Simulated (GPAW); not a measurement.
# AlPt (P2_13) in GPAW: further runs

The runs below take AlPt through single point, with PBEsol+U.

All numbers are computed with GPAW 26.7.0; they aren't measurements. Logs are shortened: lines on timing, memory, paths and dates and some standing lists are left out, and cuts for length are marked. The log counts tension as positive stress, the text compression.

## (1) The crystal as given

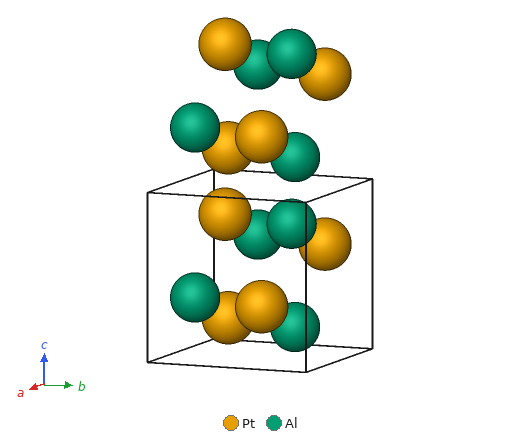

The structure, seen slightly off an axis (platinum amber, aluminium teal).

The cell is a database's computed one.

## (2) Single point, PBEsol+U

Contents of run.py:

```python
from ase.dft.bandgap import bandgap
from ase.io import read, write
from ase.units import GPa
from gpaw import GPAW, PW, setup_paths

setup_paths.insert(0, '.')

atoms = read('POSCAR')

calc = GPAW(mode=PW(600),
            xc='PBEsol',
            kpts={'size': (5, 5, 5), 'gamma': True},
            occupations={'name': 'fermi-dirac', 'width': 0.05},
            setups={'Pt': ':d,6.0'},
            nbands=66,
            convergence={'density': 1e-05, 'energy': 1e-05},
            maxiter=150,
            txt='gpaw.txt')
atoms.calc = calc
energy = atoms.get_potential_energy()
forces = atoms.get_forces()
stress = atoms.get_stress()
calc.write('gs.gpw')
write('result.traj', atoms)
print(f'Energy: {energy:.6f} eV')
print('Forces (eV/A):')
print(forces.round(4))
print('Stress (GPa):', (stress / GPa).round(3))
print('Fermi level:', round(calc.get_fermi_level(), 4), 'eV')
print(f'Gap: {bandgap(calc)[0]:.4f} eV, direct: {bandgap(calc, direct=True)[0]:.4f} eV')
```

Contents of POSCAR:

```
AlPt
1.0
    4.8789320700      0.0000000000      0.0000000000
    0.0000000000      4.8789320700      0.0000000000
    0.0000000000      0.0000000000      4.8789320700
Pt Al
4 4
Direct
    0.8449369400      0.6550630600      0.3449369400
    0.6550630600      0.3449369400      0.8449369400
    0.3449369400      0.8449369400      0.6550630600
    0.1550630600      0.1550630600      0.1550630600
    0.1559679000      0.3440321000      0.6559679000
    0.3440321000      0.6559679000      0.1559679000
    0.6559679000      0.1559679000      0.3440321000
    0.8440321000      0.8440321000      0.8440321000
```

Potentials or basis: PAW data sets generated in the run's folder for this functional, pw.

Command:

```sh
$ gpaw-setup -f PBEsol Al Pt
$ OMP_NUM_THREADS=1 python run.py
```

gpaw.txt:

```text
__  _  _
 | _ |_)|_||  |
 |__||  | ||/\| - 26.7.0

Input parameters:
  mode=PW(ecut=600.0),
  convergence={'density': 1e-05, 'energy': 1e-05},
  kpts=MonkhorstPack(size=(5, 5, 5), gamma=True),
  maxiter=150,
  nbands=66,
  occupations=Occupations(name='fermi-dirac', width=0.05),
  setups={'Pt': ':d,6.0'},
  xc=XC(name='PBEsol')

Diagonalizing LCAO Hamiltonian
Converting LCAO to pw mode
    .-----------.
   /|         Al|
  / |           |
 *  |   PtPt    |
 |  Al          |
 |  |        Pt |
 |  .--AlAl-----.
 | /           /
 |/Pt         /
 *-----------*

Atoms  # Å, Bohr magnetons
|   | symbol |        x |        y |        z |    initial magnetic moments |
|---|--------|----------|----------|----------|-----------------------------|
| 0 |     Pt | 4.122390 | 3.196008 | 1.682924 | ( 0.0000,  0.0000,  0.0000) |
| 1 |     Pt | 3.196008 | 1.682924 | 4.122390 | ( 0.0000,  0.0000,  0.0000) |
| 2 |     Pt | 1.682924 | 4.122390 | 3.196008 | ( 0.0000,  0.0000,  0.0000) |
| 3 |     Pt | 0.756542 | 0.756542 | 0.756542 | ( 0.0000,  0.0000,  0.0000) |
| 4 |     Al | 0.760957 | 1.678509 | 3.200423 | ( 0.0000,  0.0000,  0.0000) |
| 5 |     Al | 1.678509 | 3.200423 | 0.760957 | ( 0.0000,  0.0000,  0.0000) |
| 6 |     Al | 3.200423 | 0.760957 | 1.678509 | ( 0.0000,  0.0000,  0.0000) |
| 7 |     Al | 4.117975 | 4.117975 | 4.117975 | ( 0.0000,  0.0000,  0.0000) |

Unit cell  # Å
| periodic |        x |        y |        z |  lengths |    angles |
|----------|----------|----------|----------|----------|-----------|
|      yes | 4.878932 | 0.000000 | 0.000000 | 4.878932 | 90.000000 |
|      yes | 0.000000 | 4.878932 | 0.000000 | 4.878932 | 90.000000 |
|      yes | 0.000000 | 0.000000 | 4.878932 | 4.878932 | 90.000000 |

Number of symmetries: 3
Symmetry operations  # r_c * U_cc + t_c -> r_c
|   | kind |            matrix            |
|---|------|------------------------------|
| 0 |  E   |  1, 0, 0,  0, 1, 0,  0, 0, 1 |
| 1 |  C3  |  0, 1, 0,  0, 0, 1,  1, 0, 0 |
| 2 |  C3  |  0, 0, 1,  1, 0, 0,  0, 1, 0 |

BZ-sampling:
  Number of BZ points: 125
  Number of IBZ points: 23

  Monkhorst-Pack size: [5, 5, 5]
  Monkhorst-Pack shift: [0, 0, 0]

K-points  # in reciprocal-cell coordinates
|     |                                coordinates |     weight |
|-----|--------------------------------------------|------------|
|   0 | (  0.00000000,   0.00000000,   0.00000000) | 0.00800000 |
|   1 | (  0.20000000,   0.00000000,  -0.20000000) | 0.04800000 |
|   2 | (  0.20000000,   0.00000000,   0.00000000) | 0.04800000 |
|   3 | (  0.20000000,   0.20000000,  -0.20000000) | 0.04800000 |
|   4 | (  0.20000000,   0.20000000,   0.00000000) | 0.04800000 |
|   5 | (  0.20000000,   0.20000000,   0.20000000) | 0.01600000 |
|   6 | (  0.40000000,  -0.20000000,  -0.40000000) | 0.04800000 |
|   7 | (  0.40000000,  -0.20000000,  -0.20000000) | 0.04800000 |
|   8 | (  0.40000000,  -0.20000000,   0.00000000) | 0.04800000 |
|   9 | (  0.40000000,  -0.20000000,   0.20000000) | 0.04800000 |
| ... |                                            |            |
|  22 | (  0.40000000,   0.40000000,   0.40000000) | 0.01600000 |

Plane wave coefficients: 3887
Cutoff: 600.0 eV

Spin-components: 1 (collinear spins)
Bands:           66
Projectors:      44
Spin-degeneracy: 2
Datatype:        complex128

Parallelization:
  kpt:    1
  domain: 1
  band:   1

Density:
  Valence electrons: 76.0
  Components: 1
  Grid points: [28 28 28]
  Charge: 0.0  # |e|

Potential:
  Grid points: [28 28 28]

species:
  Pt:
    name:    Platinum
    Z:       78.0
    valence: 16
    core:    62
    charge:  0.0  # [|e|]
    Hubbard: {U: 6.0,  # eV
              l: 2,
              scale: True}
    compensation charges:
      type: gauss
      rc: 0.41  # [Å]
      lmax: 2
    cutoffs:
      filter: 2.26  # [Å]
      core: 2.26  # [Å]
    projectors
    | kind |    occ | energy [eV] | rcut [Å] |
    |------|--------|-------------|----------|
    |   6s |  1.000 |      -5.666 |    1.307 |
    |   5p |  6.000 |     -56.073 |    1.371 |
    |   6p |  0.000 |      -0.783 |    1.371 |
    |   5d |  9.000 |      -6.179 |    1.307 |
    |    s |        |      21.545 |    1.307 |
    |    d |        |      21.032 |    1.307 |

    Using partial waves for Pt as LCAO basis

  Al:
    name:    Aluminium
    Z:       13.0
    valence: 3
    core:    10
    charge:  0.0  # [|e|]
    compensation charges:
      type: gauss
      rc: 0.34  # [Å]
      lmax: 2
    cutoffs:
      filter: 1.91  # [Å]
      core: 2.36  # [Å]
    projectors
    | kind |    occ | energy [eV] | rcut [Å] |
    |------|--------|-------------|----------|
    |   3s |  2.000 |      -7.715 |    1.085 |
    |   3p |  1.000 |      -2.689 |    1.085 |
    |    s |        |      19.497 |    1.085 |
    |    p |        |      24.522 |    1.085 |
    |    d |        |       0.000 |    1.085 |

    Using partial waves for Al as LCAO basis

Reference energy: -2027302.874912  # eV

eigensolver:
  PPCG
  Converge bands: occupied
  niter=2

density mixing:
  MSR1-Mixer
  Pratt-step length: 0.05
  Maximum mixing coefficient: 0.75
  Old densities: 10
  SVD Regularization: 0.005
  Good broyden scale: 1.0
  Trust region scale: 1.0
  Backstep threshold: 4.0
  History deletion threshold: 6.0
  Fourier metric: weight=20.0, sigma=0.015

occupation numbers:
  Fermi-Dirac:
    width: 0.0500  # eV

poisson solver:
  ecut: 4800.0  # eV

xc functional:
  name: PBEsol with 2 nearest neighbor stencil

convergence criteria:
- Maximum integral of absolute [dens]ity change: 1e-05 electrons / valence electron
- Maximum [total energy] change in last 3 cyles: 1e-05 eV / valence electron
- Maximum integral of absolute [eigenst]ate change: 4e-08 eV^2 / valence electron
maximum number of iterations: 150

SCF iterations
|iter     | |      energy | eigst |  dens |
|---------|-|-------------|-------|-------|
|iter:   1| |  -44.822523 | +0.44 |       |
|iter:   2| |  -44.954555 | -1.76 | -1.34 |
|iter:   3| |-177418549.330011 | +7.81 | -1.34 |
|iter:   4| |   -9.252981 | +2.51 | +2.66 |
|iter:   5| |  -44.099150 | +0.76 | -0.92 |
|iter:   6| |  -44.759578 | -0.94 | -2.02 |
|iter:   7| |  -44.771247 | -2.36 | -2.43 |
|iter:   8| |  -44.775453 | -3.38 | -2.76 |
|iter:   9| |  -44.775660 | -4.52 | -2.94 |
|iter:  10| |  -44.775409c| -5.49 | -3.03 |
|iter:  11| |  -44.775306c| -5.88 | -3.26 |
|iter:  12| |  -44.775307c| -6.58 | -3.70 |
|iter:  13| |  -44.775307c| -6.87 | -3.93 |
|iter:  14| |  -44.775307c| -8.23c| -4.57 |
|iter:  15| |  -44.775308c| -7.71c| -5.08c|

Converged in 15 steps
Energy contributions relative to reference atoms: (reference = -2027302.874912)

Energy contributions:
  Kinetic:         104.346680
  Coulomb:         -86.603833
  Zero:             -4.211299
  External:          0.000000
  Xc:              -58.298218
  Entropy:          -0.017276
  Spinorbit:         0.000000
  ----------------------------
  Free energy:     -44.783946
  Extrapolated:    -44.775308

dipole moment: (-0.000001, -0.000001, -0.000001)  # |e|*Ang

Fermi level: 9.834
Eigenvalues  # (at kpt = [0.000, 0.000, 0.000])
| band index |      eig [eV] | occ [0-2] |
|------------|---------------|-----------|
|          0 |       -40.986 |     2.000 |
|        ... |               |           |
|         31 |         6.620 |     2.000 |
|         32 |         6.620 |     2.000 |
|         33 |         7.846 |     2.000 |
|         34 |         7.846 |     2.000 |
|         35 |         7.846 |     2.000 |
|         36 |         9.218 |     2.000 |
[... 8 lines left out ...]
|         45 |        14.982 |     0.000 |
|         46 |        14.982 |     0.000 |
|        ... |               |           |
|         65 |        27.550 |     0.000 |

No gap
No difference between direct/indirect transitions

Forces  # eV/Ang
|        x |        y |        z |
|----------|----------|----------|
|  0.03607 | -0.03605 |  0.03603 |  # Pt   0
| -0.03605 |  0.03603 |  0.03607 |  # Pt   1
|  0.03603 |  0.03607 | -0.03605 |  # Pt   2
| -0.03606 | -0.03606 | -0.03606 |  # Pt   3
|  0.04758 | -0.04759 |  0.04758 |  # Al   4
| -0.04759 |  0.04758 |  0.04758 |  # Al   5
|  0.04758 |  0.04758 | -0.04759 |  # Al   6
| -0.04758 | -0.04758 | -0.04758 |  # Al   7

Stress tensor  # eV/Ang^3
|         x |         y |         z |
|-----------|-----------|-----------|
|  0.034718 | -0.000000 | -0.000000 |
| -0.000000 |  0.034718 | -0.000000 |
| -0.000000 | -0.000000 |  0.034718 |

# Writing to gs.gpw (mode='')
```

Run time: 2.4 min. Hardware: 1 thread of Arm Neoverse V2, shared host; peak memory 0.3 GiB.

What came out:

```
Free energy            : -44.7839 eV
Pressure               : -5.6 GPa
Largest force          : 0.082 eV/Å
Band gap on the k mesh : none (metal or under the smearing width)
```

Forces on the atoms (eV/Å):
```
Pt   0.036 -0.036  0.036
Pt  -0.036  0.036  0.036
Pt   0.036  0.036 -0.036
Pt  -0.036 -0.036 -0.036
Al   0.048 -0.048  0.048
Al  -0.048  0.048  0.048
Al   0.048  0.048 -0.048
Al  -0.048 -0.048 -0.048
```

Caveat: U without spin polarisation on a metal has little footing; the U is typed as a test and isn't derived for this compound. The run has no spin-orbit coupling, so splittings on Pt are missing.

## (3) Single point, PBEsol+U

Contents of run.py:

```python
from ase import Atoms
from ase.dft.bandgap import bandgap
from ase.io import write
from ase.units import Bohr, GPa
from gpaw import GPAW, PW, setup_paths
from gpaw.elf import elf_from_dft_calculation

setup_paths.insert(0, '.')

atoms = Atoms(['Pt', 'Pt', 'Pt', 'Pt', 'Al', 'Al', 'Al', 'Al'],
              cell=[[4.87893207, 0.0, 0.0],
                    [0.0, 4.87893207, 0.0],
                    [0.0, 0.0, 4.87893207]],
              scaled_positions=[[0.84493694, 0.65506306, 0.34493694],
                                [0.65506306, 0.34493694, 0.84493694],
                                [0.34493694, 0.84493694, 0.65506306],
                                [0.15506306, 0.15506306, 0.15506306],
                                [0.1559679, 0.3440321, 0.6559679],
                                [0.3440321, 0.6559679, 0.1559679],
                                [0.6559679, 0.1559679, 0.3440321],
                                [0.8440321, 0.8440321, 0.8440321]],
              pbc=True)

calc = GPAW(mode=PW(600),
            xc='PBEsol',
            kpts={'size': (5, 5, 5), 'gamma': True},
            occupations={'name': 'fermi-dirac', 'width': 0.05},
            setups={'Pt': ':d,8.0'},
            nbands=66,
            convergence={'density': 1e-05, 'energy': 1e-05},
            maxiter=150,
            txt='gpaw.txt')
atoms.calc = calc
energy = atoms.get_potential_energy()
forces = atoms.get_forces()
stress = atoms.get_stress()
calc.write('gs.gpw')
write('result.traj', atoms)
print(f'Energy: {energy:.6f} eV')
print('Forces (eV/A):')
print(forces.round(4))
print('Stress (GPa):', (stress / GPa).round(3))
print('Fermi level:', round(calc.get_fermi_level(), 4), 'eV')
print(f'Gap: {bandgap(calc)[0]:.4f} eV, direct: {bandgap(calc, direct=True)[0]:.4f} eV')

# fields on the real-space grid
write('density.cube', atoms, data=calc.get_pseudo_density() * Bohr**3)
write('potential.cube', atoms, data=calc.get_electrostatic_potential())
write('elf.cube', atoms, data=elf_from_dft_calculation(calc).data)
```

Potentials or basis: PAW data sets generated in the run's folder for this functional, pw.

Command:

```sh
$ gpaw-setup -f PBEsol Al Pt
$ OMP_NUM_THREADS=1 python run.py
```

Wall time 1.9 min (1 thread of Arm Neoverse V2, shared host); peak memory 0.3 GiB.

The run converged. Its results:

| Item | Value |
| --- | --- |
| Free energy | -42.9283 eV |
| Pressure | -6.8 GPa |
| Largest force | 0.101 eV/Å |
| Band gap on the k mesh | none (metal or under the smearing width) |

Forces on the atoms (eV/Å):
```
Pt   0.016 -0.016  0.016
Pt  -0.016  0.016  0.016
Pt   0.016  0.016 -0.016
Pt  -0.016 -0.016 -0.016
Al   0.059 -0.059  0.059
Al  -0.059  0.059  0.059
Al   0.059  0.059 -0.059
Al  -0.059 -0.059 -0.059
```

Levels at points of the mesh, in eV from the Fermi level:
| k point | band 36 | band 37 | band 38 | band 39 | band 40 | band 41 |
| --- | --- | --- | --- | --- | --- | --- |
| (0.00, 0.00, 0.00) | -2.01 | -0.75 | -0.75 | -0.75 | 4.06 | 4.06 |

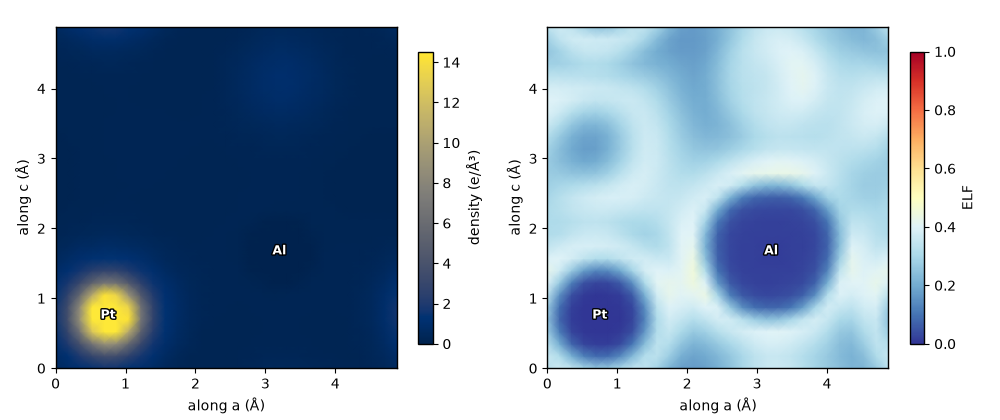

Density (left) and ELF (right) in the ac plane at y = 0.155 (fractional), which holds Pt and Al. Only atoms in the plane are labelled; the density scale stops at 14.53 e/Å³. Both are smooth PAW fields of the valence electrons: close to the nuclei they are not physical.

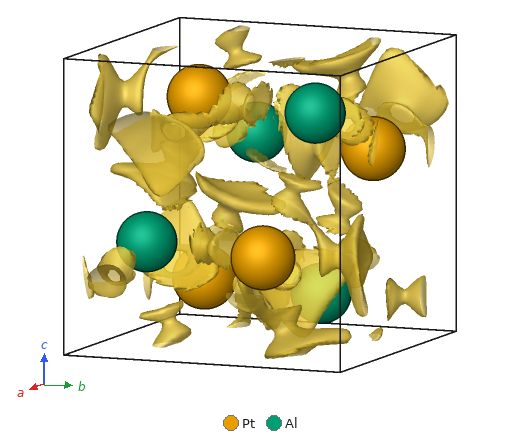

Surface of ELF = 0.40, just under the lower of the main maxima, in one cell; it is cut at the cell's faces.

Maxima of ELF: 0.45 on the Al–Pt line, 1.2 Å from Al.

Caveat: U without spin polarisation on a metal has little footing; the U is typed as a test and isn't derived for this compound. Spin-orbit coupling is left out, which matters for the levels of Pt.
